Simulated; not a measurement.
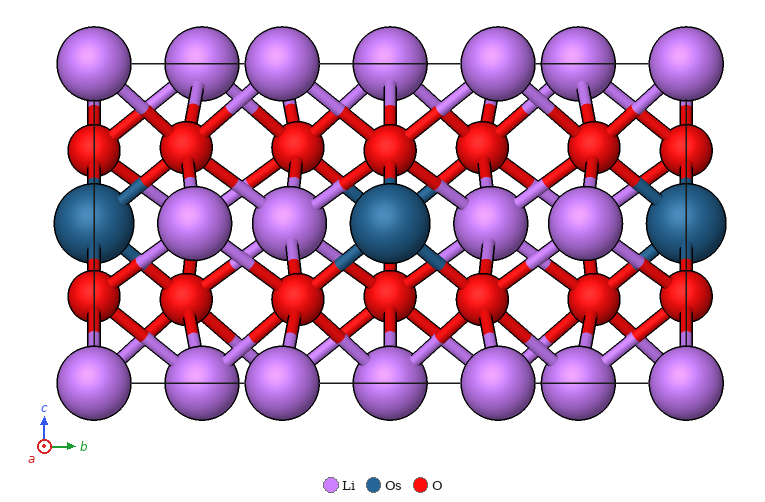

The figure gives a ball-and-stick picture of the atoms, viewed along the a axis. Atoms at the boundary of the conventional unit cell (the box) are drawn once for each face, edge or corner they touch.

The box has a = 5.003 Å, b = 8.690 Å, c = 4.969 Å, α = 90.00°, β = 109.45°, γ = 90.00°.

The composition is Li5OsO6.

### Give the crystal system and centring.

Base-centred monoclinic.

### To which atoms is each Li bonded?

Each Li has six O in a distorted octahedral arrangement at about 2.0 to 2.2 Å.

### In how many dimensions do the bonds extend?

With all bonds counted the structure is a three-dimensional framework. Leaving out the bonds to Li, what remains is separate OsO6 groups.

The cell started as a structure listed in the Materials Project. Earlier steps of the study may have refined or changed the cell and positions. It went into a calculation with the program.

Run time: the PBE single point behind this (12 atoms in its input) took 60 s on 2 threads of Arm Neoverse V2, with a peak memory of 1.1 GiB. The host was shared, and the program was a development build.
